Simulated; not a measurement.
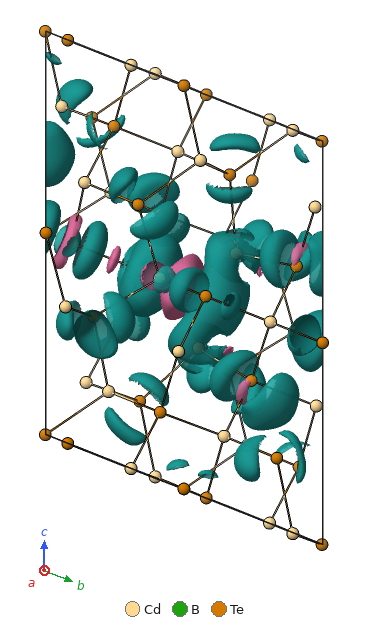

Figure. B on a tellurium site in CdTe (48-site supercell, charge −1 at the neutral defect's positions). Change of density from the neutral defect, for each electron added, positive where density is gained: teal surfaces at +0.002 and pink ones at −0.002 1/Å³, in the supercell (defect at the centre) seen along the a axis (the regions close to the nuclei are left out). Cores are masked to 0.9 Å (Cd), 0.7 Å (B) and 0.9 Å (Te).

Host space group P6_3mc; k mesh 1×1×1 (Γ alone, too coarse to place levels well against the band edges), Gaussian smearing of 0.05 eV; spin-polarised; the charge is compensated by a uniform background, with no correction for the cell's size. The host cell comes from a database of computed structures, not from a measurement. The defect started at one place with small seeded moments; other sites and spin states weren't tried.

The calculation used DFT PBE, scalar-relativistic, plane waves, PAW.

In a PAW calculation such maps are meaningful between the atoms, not at the nuclei.

Question: Where does the charge come from or go?

Answer: The map is the change of the whole density, so it holds the host's screening as well as the carrier: about 15 % of it stands above the even share that like atoms far from the site hold, and about 15 % lies on the five atoms within 2.4 Å of the site, out of 48.
- Shares are sums over atomic cells sized by the Bader volumes.
- The moment goes from 3.0 to 2.0 μB.
- The moment changes by about one μB, so the electron added is of one spin; this alone doesn't say whether it belongs to the defect or to a host band.

Time and hardware: 4 timed runs behind this (inputs of 48 atoms) took 20 s to 2.3 min of wall time each, on 8 threads of Arm Neoverse V1. Launch command: `dft run input.yaml --threads 8 --pin off --max-ram 16384MiB --backend cpu --events-out ev --progress --plain --runs-dir out`. The machines were shared, so the times are rough. The program was a development build.
